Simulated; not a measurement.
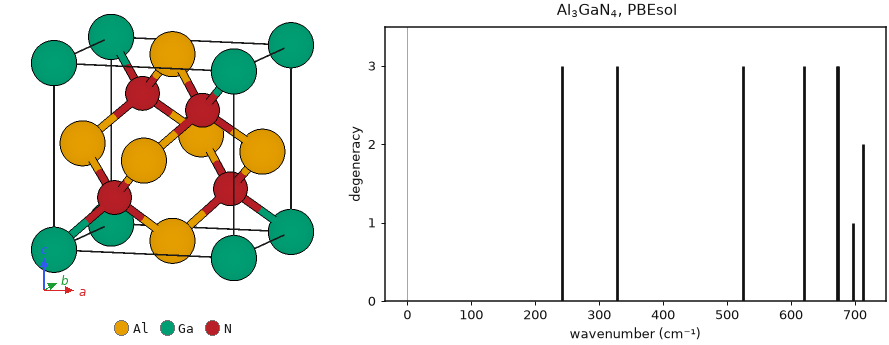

The picture above shows the zone-centre optical phonon frequencies (the three acoustic modes are left out) for Al₃GaN₄, space group P-43m (No. 215). The conventional cell is drawn beside the plot.

Starting cell:
```yaml
crystal:
  lattice:
    - [4.38560, 0.00000, 0.00000]
    - [0.00000, 4.38560, 0.00000]
    - [0.00000, 0.00000, 4.38560]
  atoms:
    - { symbol: Al, position: [0.50000, 0.50000, 0.00000] }
    - { symbol: Al, position: [0.50000, 0.00000, 0.50000] }
    - { symbol: Al, position: [0.00000, 0.50000, 0.50000] }
    - { symbol: Ga, position: [0.00000, 0.00000, 0.00000] }
    - { symbol: N, position: [0.74469, 0.74469, 0.25531] }
    - { symbol: N, position: [0.74469, 0.25531, 0.74469] }
    - { symbol: N, position: [0.25531, 0.74469, 0.74469] }
    - { symbol: N, position: [0.25531, 0.25531, 0.25531] }
```

Computed with an electronic-structure code: harmonic phonon frequencies at the zone centre with atoms at rest in the given cell, without the long-range term of polar modes, the three translations left out, imaginary frequencies are negative; plane waves with PAW datasets, Γ-centred k mesh. Level: PBEsol, no spin polarisation.

- wave cutoff: 420 eV
- k mesh: 6×6×6
- occupations: fixed
- pressure: 3 GPa
- phonon method: linear response

This calculation gives: highest mode 712.7 cm⁻¹ and lowest optical mode 242.7 cm⁻¹.

Now the cell is compressed by 3.1 % in volume, to 10.22 Å³/atom, with shape and atoms relaxed (pressure 10 GPa against 3). What happens?

The highest mode rises from 712.7 to 738.7 cm⁻¹ (+3.6 %) and the lowest optical mode hardly changes (242.7 and 243.0 cm⁻¹). The shift of the highest mode amounts to a Grüneisen parameter of 1.14.

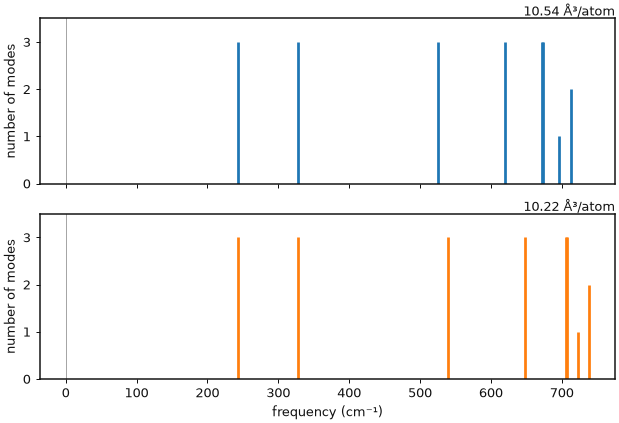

The two results together.

Of two timed runs behind this (PBEsol phonon), the shorter took 78 s of wall time and the longer 85 s, on 2 threads of Intel Xeon Platinum 8488C (Sapphire Rapids). Launch command: `dft run input.yaml --threads 2 --pin off --max-ram 6144MiB --backend cpu --events-out ev --progress --plain --runs-dir out`. The hosts were shared, and the program was a development build.
